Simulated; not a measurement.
A periodic structure is given below.

```
Ti Te Se
1.0
     3.68513    0.00000    0.00000
    -1.84256    3.19141    0.00000
     0.00000    0.00000    6.63475
Ti Te Se
1 1 1
Direct
  0.00000 0.00000 0.97872
  0.66667 0.33333 0.25167
  0.33333 0.66667 0.76962
```

**Characterise the structure given above.**

The stoichiometry is TiTeSe. It takes space group P3m1 (No. 156) on a primitive hexagonal lattice. Atoms per cell: 3 (1 Ti, 1 Te, 1 Se). Each Ti atom is coordinated by three Te and three Se in a distorted octahedral arrangement (2.79 Å to Te, 2.54 Å to Se). Te is coordinated by three Ti in a trigonal pyramidal arrangement at 2.79 Å. Each Se atom is coordinated by three Ti in a trigonal pyramidal arrangement at 2.54 Å. The contacts within bonding distance build TiTeSe layers parallel to (001).

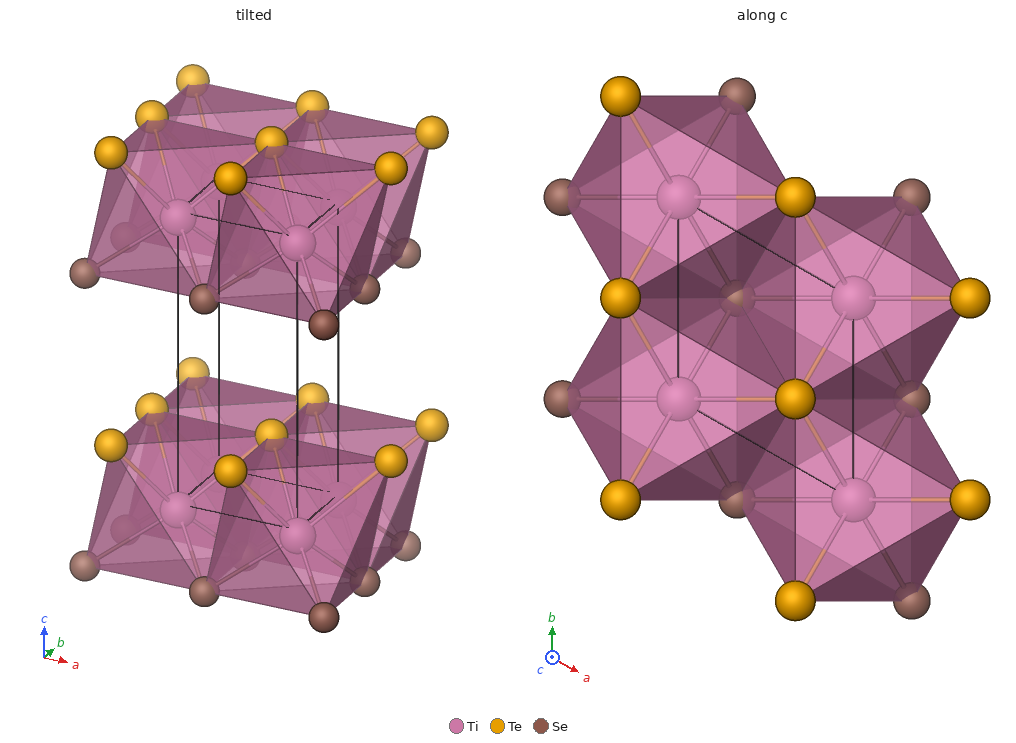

Crystal structure, polyhedral style, seen slightly off an axis and along the c axis. The frame is the conventional unit cell; atoms at its boundary are shown with their periodic copies. A few atoms beyond the faces are included. Colours: titanium pink, tellurium orange, selenium brown.

Origin of the cell: a structure listed in the Materials Project. Earlier steps of the study may have refined or changed the cell and positions. It went into a calculation with the program.

The PBE+D3(BJ) single point behind this (3 atoms in its input) took 14 s of wall time on 2 threads of Intel Xeon Platinum 8259CL (Skylake/Cascade Lake). Launch command: `dft run input.yaml --threads 2 --pin off --max-ram 5120MiB --backend cpu --events-out ev --progress --plain --runs-dir out`. The host was shared with other jobs. The program was a development build.
